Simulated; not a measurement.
Band-structure calculation of BN

BN (Cmcm, 4 atoms in the cell), computed with DFT, r2SCAN, plane waves, PAW, no spin polarisation.

The structure derives from an entry of the Crystallography Open Database. The geometry comes from this level: r2scan-rvv10 (a point of a series of strains). It belongs to a series of runs on one base structure; here: uniaxial_x strain +4.0%.

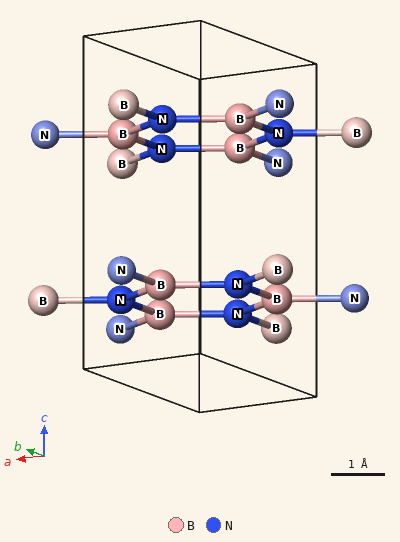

Figure 1. The input geometry (ball-and-stick view of the cell 2 times as large as that of the calculation, set on its symmetry axes, seen at an oblique angle; neighbours outside the cell are drawn fainter).

## Key numbers

| quantity | value |
| --- | --- |
| outcome | converged |
| space group (tolerance 0.01 Å) | Cmcm (63) |
| electrons treated | 16 |
| free energy | −1088.0877 eV |
| Fermi energy | 4.456 eV |
| gap on the k-point mesh | 4.58 eV |
| pressure | −12.92 GPa |
| largest force (length of the vector) | 0.005 eV/Å |
| hardware | 4 threads of Intel Xeon @ 2.70GHz, 189 GiB of memory available, shared host |
| wall time | 5.2 s (CPU time 15 s) |
| peak memory | 0.48 GiB |

## Input file
```yaml
crystal:
  lattice:
    - [2.6013561779, 0.0, 0.0]
    - [-1.300678089, 2.1655681384, 0.0]
    - [0.0, 0.0, 6.5236379111]
  atoms:
    - { symbol: B, position: [0.3408844731, 0.6817689463, 0.25] }
    - { symbol: B, position: [0.6591155269, 0.3182310537, 0.75] }
    - { symbol: "N", position: [0.3236562334, 0.6473124668, 0.75] }
    - { symbol: "N", position: [0.6763437666, 0.3526875332, 0.25] }
kpoints:
  mp_grid: { grid: [12, 12, 4] }
  band_path:
    path:
      - [0.0, 0.0, 0.0]
      - [0.5, 0.0, 0.0]
      - [0.3333333333, 0.3333333333, 0.0]
      - [0.0, 0.0, 0.5]
      - [0.5, 0.0, 0.5]
      - [0.3333333333, 0.3333333333, 0.5]
      - [0.234375, 0.372396, 0.0]
    npoints: 1
hamiltonian:
  xc: r2scan
scf:
  occupations: { method: fixed }
  n_extra_bands: 5
output:
  forces: true
  stress: true
  eigenvalues: true
  write_density: true
  write_potential: true
  elf: true
  volumetric_format: npy
```

Command:
```bash
dft run input.yaml --threads 4 --pin off --max-ram 4608MiB --backend cpu --events-out ev --progress --plain --runs-dir out
```

## The program's output
```
scf.n_extra_bands = 5 over 8 filled bands (N_el = 16.0): the run solves 13 bands
Engine: dft, x86_64-unknown-linux-gnu
Pseudopotentials: kind: paw
Pseudopotential: B, paw, valence charge 3, recommended cutoff 500 eV (meta_gga), B.paw
Pseudopotential: N, paw, valence charge 5, recommended cutoff 500 eV (meta_gga), N.paw
Functional definition: r2SCAN
  parameter k0 = 0.174
  parameter k1 = 0.065
  parameter a1 = 4.9479
  exchange = r2scan_x(k0 = k0, k1 = k1, a1 = a1)
  correlation = r2scan_c
Crystal: 4 atoms, lattice volume = 36.750 Å³
Basis set: ecut = 500 eV, 937 PW (Γ), exchange–correlation on 80×80×192 points (64 copies of the dense FFT grid, shifted against one another)
Bands: 13, of which v1, the nominal top of the filled ones, is band 8 counted from 1 (7 counted from 0)
Symmetry: 8 space group operations
Space group: Cmcm (ITA 63), of the structure as read, at distance tolerance 3.3e-5 Å
k-points: 129 of 576
Non-local potential: B, projectors of the file, l = 0: 2, l = 1: 2, l = 2: 1
Non-local potential: N, projectors of the file, l = 0: 2, l = 1: 2, l = 2: 1
PAW form: soft (Blöchl's): semilocal exchange-correlation on the pseudo side does not see the compensation charge
PAW frozen core: B, regenerated for the run's functional (the file was generated under x = pbe(κ = 0.804, μ = 0.2195149727645171), c = pbe(β = 0.06672455060314922))
PAW frozen core: N, regenerated for the run's functional (the file was generated under x = pbe(κ = 0.804, μ = 0.2195149727645171), c = pbe(β = 0.06672455060314922))
PAW one-centre angular grid: B, 302 points (default); XC on 160 Gauss nodes
PAW one-centre angular grid: N, 302 points (default); XC on 160 Gauss nodes
Initial density: superposition of atomic densities (neutral atoms: chi_scale 0, normalization atom), corrected by the library's trained network
Initial wavefunctions: pseudopotential atomic-orbital guess
Functional: x = r2scan, c = r2scan; τ floored in thin density (d = 2e-4 eV/Å³)
SCF iter   1: F=—  HF=-1087.966463 eV  |F-HF|=—  |Δ(HF+E_count)|=         —  Δρ=8.78e-3  dr2=2.11e-2  dr2_τ=6.00e-1  ethr=1.77e-3  ⟨swp⟩=5.1  Hψ=8641  notcnv=0  defer=361
preconditioner: auto → none  [insulator: Δε(μ)=4.615 eV  Ē_g=17.174 eV  n_scr=4 (ndim 8)  ℏωp=24.5 eV  f_vac=0.017  ε∞_Penn≈3.0]
SCF iter   2: F=—  HF=-1088.088008 eV  |F-HF|=—  |Δ(HF+E_count)|=   1.22e-1  Δρ=5.16e-3  dr2=4.15e-3  dr2_τ=3.50e-4  ethr=1.32e-4  ⟨swp⟩=2.0  Hψ=4008  notcnv=0  defer=383
SCF iter   3: F=—  HF=-1088.087745 eV  |F-HF|=—  |Δ(HF+E_count)|=   2.63e-4  Δρ=1.09e-3  dr2=3.14e-4  dr2_τ=1.20e-4  ethr=2.59e-5  ⟨swp⟩=3.0  Hψ=2838  notcnv=0  defer=387
SCF iter   4: F=—  HF=-1088.087722 eV  |F-HF|=—  |Δ(HF+E_count)|=   2.27e-5  Δρ=2.98e-4  dr2=2.42e-5  dr2_τ=1.89e-6  ethr=1.96e-6  ⟨swp⟩=2.0  Hψ=2646  notcnv=0  defer=386
SCF iter   5: F=—  HF=-1088.087716 eV  |F-HF|=—  |Δ(HF+E_count)|=   6.30e-6  Δρ=1.13e-4  dr2=3.02e-6  dr2_τ=2.49e-7  ethr=1.51e-7  ⟨swp⟩=2.0  Hψ=2454  notcnv=0  defer=165
SCF iter   6: F=—  HF=-1088.087716 eV  |F-HF|=—  |Δ(HF+E_count)|=   7.27e-7  Δρ=4.25e-5  dr2=4.77e-7  dr2_τ=9.10e-9  ethr=1.89e-8  ⟨swp⟩=2.1  Hψ=2341  notcnv=0  defer=165
SCF iter   7: F=-1088.087716 eV  HF=-1088.087716 eV  |F-HF|=1.73e-11  |Δ(HF+E_count)|=   3.70e-8  Δρ=5.77e-6  dr2=6.74e-9  dr2_τ=2.96e-10  ethr=6.25e-10  ⟨swp⟩=13.8  Hψ=12595  notcnv=0
SCF 1 converged in 7 iterations: F = -1088.087716 eV  dr2 = 6.74e-9
  greatest PAW one-centre occupation: 0.799 electrons in one spin orbital (limit 2), on the N atom at site 3 (counted from 0), in its partial waves of l = 0
NSCF: frozen V_eff on 7 k-points
SCF converged after 7 iterations
Free energy (F): -1088.087716 eV
Harris-Foulkes:  -1088.087716 eV  (|F-HF|=1.73e-11)
Internal energy: -1088.087716 eV  (E = F + TS)
E sigma→0 (E₀):  -1088.087716 eV
Fermi energy:    4.456059 eV
--- Per-component energies (eV) ---
  E_band       = -47.496986
  E_kinetic    = 361.634741
  E_local      = -663.784982  (includes V_loc(G=0)·N_el)
  E_nonlocal   = 112.903083
  E_hartree    = 212.057060
  E_xc         = -180.659503
  E_vxc        = -250.439343  (∫ρ·V_xc dr)
  E_paw        = -418.966924  (= ΣΔE_a)
  E_vpaw       = -46.245679  (= ΣTr[D̂ρ^β])
  E_aug_tail   = 0.000037  (compensation charges beyond the density's cutoff)
  E_vtau       = 14.321843  (kinetic-family band-sum trace: ∫τ·v_τ [+ j·A + Jᵃ·Aᵃ] dr)
  E_ewald      = -511.175216
  E_core_change = -0.096013  (= ΣΔE_core)
  E_smearing   = -0.000000  (= −TS)
  E_closure    = -0.000000  (closes the sum)
  Σ components = -1088.087716   (vs F -1088.087716, Δ=0.00e0)
--- Forces (eV/Å), atoms counted from 1 ---
  atom   1  B     -0.00000000     0.00448606     0.00000000
  atom   2  B      0.00000000    -0.00448606     0.00000000
  atom   3  N     -0.00000000     0.00519964     0.00000000
  atom   4  N      0.00000000    -0.00519964     0.00000000
  max |Σ_I F_I| component: 0.00e0 eV/Å
--- Stress (GPa, compression-positive) ---
      -33.308016      -0.000000       0.000000
       -0.000000      -6.910696       0.000000
        0.000000       0.000000       1.444203
  P = ⅓ Tr σ = -12.9248 GPa (-129.248 kbar)
--- Band table (eV; the first three rows and the last of 129) ---
  k-point 0: bands = ["-14.1350", "-13.7968", "-1.8457", "0.5652", "2.7692", "2.8252", "3.1131", "3.1609", "10.0767", "15.4250", "15.7294", "15.9574", "16.1405"]
  k-point 1: bands = ["-14.0883", "-13.8493", "-1.5548", "0.1227", "2.7774", "2.8169", "3.1202", "3.1539", "10.8260", "14.3666", "15.9834", "16.1014", "16.1128"]
  k-point 2: bands = ["-13.9717", "-13.9717", "-0.7863", "-0.7863", "2.7971", "2.7971", "3.1371", "3.1371", "12.5603", "12.5603", "16.0473", "16.0473", "16.3212"]
  k-point 128: bands = ["-11.1710", "-11.1710", "-3.2527", "-3.2527", "-1.5712", "-1.5712", "3.1590", "3.1590", "10.5195", "10.5195", "16.9766", "16.9766", "18.3963"]
```

## File bands.tsv
```
# k_distance	band_0	band_1	band_2	band_3	band_4	band_5	band_6	band_7	band_8	band_9	band_10	band_11	band_12
# fermi_ev = 4.456059
# lock_threshold_ev = 1e-6
# [0, 0, 0] at k_distance = 0.000000
# [0.5, 0, 0] at k_distance = 1.408763
# [0.3333333333, 0.3333333333, 0] at k_distance = 2.238333
# [0, 0, 0.5] at k_distance = 3.965949
# [0.5, 0, 0.5] at k_distance = 5.374712
# [0.3333333333, 0.3333333333, 0.5] at k_distance = 6.204282
# [0.234375, 0.372396, 0] at k_distance = 6.742756
# levels_relative_to = fermi_ev
# free_energy_ev = -1088.087716
# largest_residual_norms_ev = 5.333e-4 5.479e-4 7.898e-4 7.024e-4 4.781e-4 4.879e-4 7.398e-4 6.734e-4 9.167e-4 9.412e-4 1.215e-3 1.500e-3 1.236e-3
0.000000	-18.591033	-18.252858	-6.301757	-3.890827	-1.686858	-1.630900	-1.342962	-1.295173	5.620681	10.968947	11.273321	11.501329	11.684480
1.408763	-15.546074	-15.458506	-9.194871	-9.113270	-4.075755	-3.991436	-1.672291	-0.559982	4.581330	6.050936	9.885104	10.345173	12.997477
2.238333	-14.875386	-14.869694	-8.021514	-7.827319	-7.482981	-7.474453	-0.248499	-0.189468	5.288864	5.348643	10.933344	13.167978	13.648453
3.965949	-18.427779	-18.427779	-5.242347	-5.242347	-1.658972	-1.658972	-1.318919	-1.318919	8.104233	8.104233	11.591220	11.591220	11.865161
5.374712	-15.501978	-15.501978	-9.163503	-9.163503	-4.033914	-4.033914	-1.078966	-1.078966	5.009339	5.009339	10.342082	10.342082	13.994022
6.204282	-14.872042	-14.872042	-7.925632	-7.925632	-7.489185	-7.489185	-0.116779	-0.116779	5.035372	5.035372	12.233210	12.233210	14.111756
6.742756	-14.957634	-14.897878	-8.405736	-8.278558	-6.808360	-6.713844	-0.667666	0.010123	5.048116	5.784867	11.545878	12.178785	12.508420
```

## File v_z.tsv
```
# z_ang	v_es[eV]	v_tot[eV]
# format = dft-planar-average/11
# xc	r2scan
# density_cutoff_ev	2000
# datasets	B=:simpson_from_first_knot:soft:shift=0	N=:simpson_from_first_knot:soft:shift=0
# lattice	2.601356178	0.000000000	0.000000000
# lattice	-1.300678089	2.165568138	0.000000000
# lattice	0.000000000	0.000000000	6.523637911
# sites	4
# site	5	-0.000000000	1.476417108	1.630909478
# site	5	1.300678089	0.689151031	4.892728433
# site	7	-0.000000000	1.401799254	4.892728433
# site	7	1.300678089	0.763768885	1.630909478
0.000000	1.003387e1	4.358702e0
0.135909	9.973531e0	4.410449e0
0.271818	9.796607e0	4.615952e0
0.407727	9.447696e0	3.749665e0
0.543636	8.872268e0	1.671754e0
0.679546	7.921166e0	-8.853789e-1
0.815455	6.518796e0	-3.950007e0
0.951364	3.960068e0	-8.124984e0
1.087273	-6.236198e-1	-1.427810e1
1.223182	-6.589735e0	-2.159588e1
1.359091	-1.239350e1	-2.842580e1
1.495000	-1.650530e1	-3.309183e1
1.630909	-1.797576e1	-3.471786e1
1.766819	-1.650530e1	-3.309183e1
1.902728	-1.239350e1	-2.842580e1
2.038637	-6.589735e0	-2.159588e1
2.174546	-6.236198e-1	-1.427810e1
2.310455	3.960068e0	-8.124984e0
2.446364	6.518796e0	-3.950007e0
2.582273	7.921166e0	-8.853789e-1
2.718182	8.872268e0	1.671754e0
2.854092	9.447696e0	3.749665e0
2.990001	9.796607e0	4.615952e0
3.125910	9.973531e0	4.410449e0
3.261819	1.003387e1	4.358702e0
3.397728	9.973531e0	4.410449e0
3.533637	9.796607e0	4.615952e0
3.669546	9.447696e0	3.749665e0
3.805455	8.872268e0	1.671754e0
3.941365	7.921166e0	-8.853789e-1
4.077274	6.518796e0	-3.950007e0
4.213183	3.960068e0	-8.124984e0
4.349092	-6.236198e-1	-1.427810e1
4.485001	-6.589735e0	-2.159588e1
4.620910	-1.239350e1	-2.842580e1
4.756819	-1.650530e1	-3.309183e1
4.892728	-1.797576e1	-3.471786e1
5.028638	-1.650530e1	-3.309183e1
5.164547	-1.239350e1	-2.842580e1
5.300456	-6.589735e0	-2.159588e1
5.436365	-6.236198e-1	-1.427810e1
5.572274	3.960068e0	-8.124984e0
5.708183	6.518796e0	-3.950007e0
5.844092	7.921166e0	-8.853789e-1
5.980001	8.872268e0	1.671754e0
6.115911	9.447696e0	3.749665e0
6.251820	9.796607e0	4.615952e0
6.387729	9.973531e0	4.410449e0
```

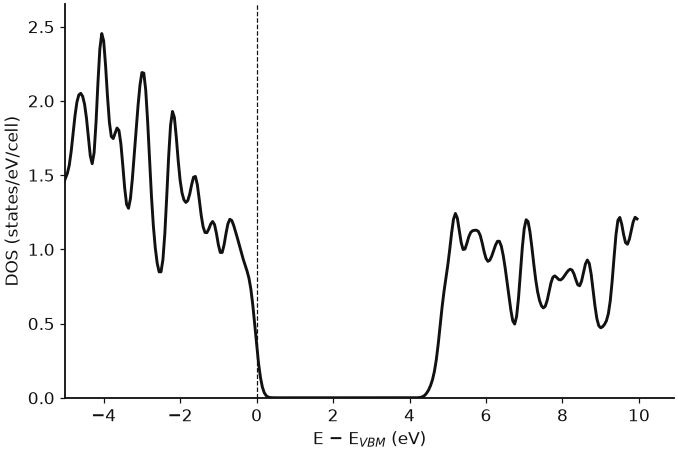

Figure 2. Density of states (the curve is built from the levels of the k mesh with Gaussians 0.3 eV wide, which also blur the band edges), with energies from the valence-band top. There is a gap of 4.58 eV on the k-point mesh. Small ripples come from the finite k-point mesh.

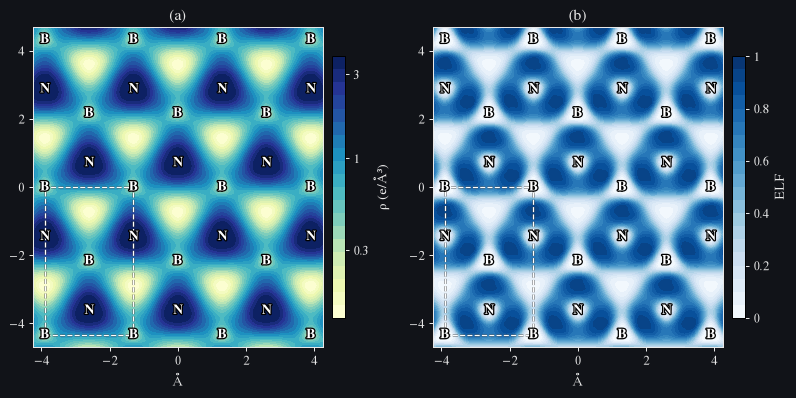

Figure 3. (a) valence electron density; (b) electron localisation function on the (001) plane of the conventional cell. The section cuts through B and N sites. Away from the nuclei the density in this plane falls to 0.12 e/Å³ at its lowest. The plotted fields are those of the smooth pseudo-waves, so they aren't physical inside the PAW spheres.

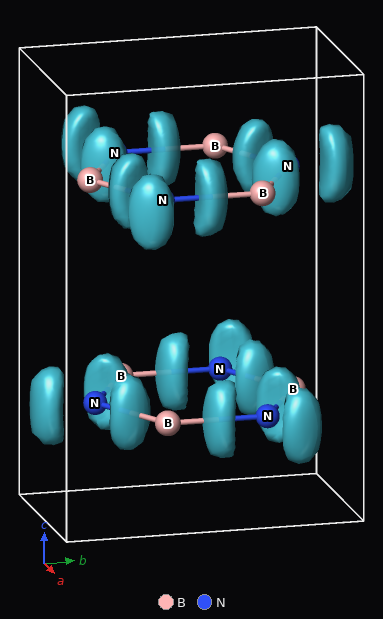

Figure 4. Isosurface of the ELF at 0.85 (cyan), seen slightly off an axis. Core shells and regions of very low density are left out. Sticks mark near contacts. The outline is the cell set on symmetry axes. Values along some short contacts: B–N (1.45 Å): the ELF peaks at about 0.95 between the atoms, which marks a polar covalent bond.

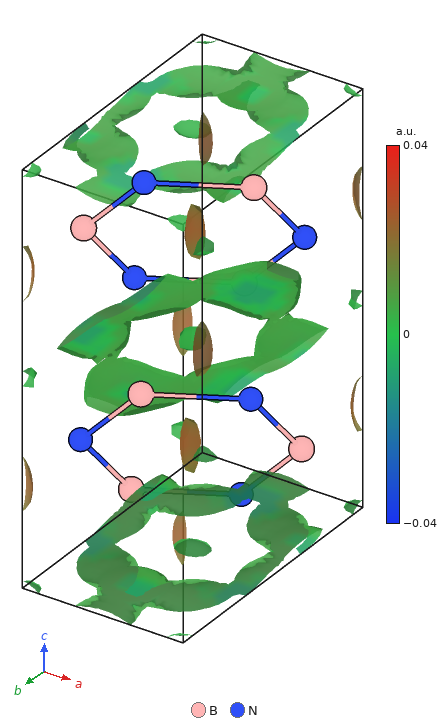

Figure 5. Non-covalent interaction (NCI) plot: the surface where the reduced density gradient is 0.4, for densities under 0.05 a.u., coloured by sign(λ₂)ρ; seen at an oblique angle. The outline is the cell set on symmetry axes. Between B on one side and B on the other: a weak, van der Waals-like contact (green) (×4) Sheets between layers or molecules: weak, van der Waals-like contact (green) (×2)
